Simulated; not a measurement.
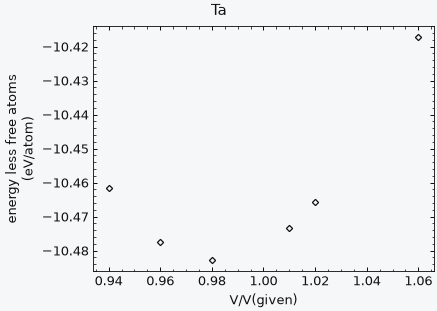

Plotted: energy less free atoms against V/V(given) for Ta, space group Im-3m (No. 229).

Starting cell:
```yaml
crystal:
  lattice:
    - [-1.65130, 1.65130, 1.65130]
    - [1.65130, -1.65130, 1.65130]
    - [1.65130, 1.65130, -1.65130]
  atoms:
    - { symbol: Ta, position: [0.00000, 0.00000, 0.00000] }
```

Method: periodic Kohn-Sham DFT of a crystal at fixed atoms, scaled to the stated factor times the given cell, energy less spherical unpolarised free atoms. Level: PBEsol.

- method: all-electron LAPW
- relativity: scalar
- k mesh: 17×17×17
- occupations: Fermi–Dirac
- smearing width: 0.08 eV
- basis error target: 0.5 (meV/atom)
- nucleus: Gaussian

V(given) is 18.01 Å³/atom.

The points at V/V(given) 0.99 and 1.04 are left out of the plot. What values does the calculation give there?

| V/V(given) | energy less free atoms (eV/atom) |
| --- | --- |
| 0.99 | −10.4818 |
| 1.04 | −10.4450 |

Limits of the calculation: no spin-orbit coupling on heavy atoms.

Cost: 8 timed runs behind this took 22 to 25 s of wall time each (median 24 s), on one thread of Arm Neoverse V2. Launch command: `dft run input.yaml --threads 1 --pin off --max-ram 3072MiB --backend cpu --events-out ev --progress --plain --runs-dir out`. The hosts were shared with other jobs. The program was a development build.
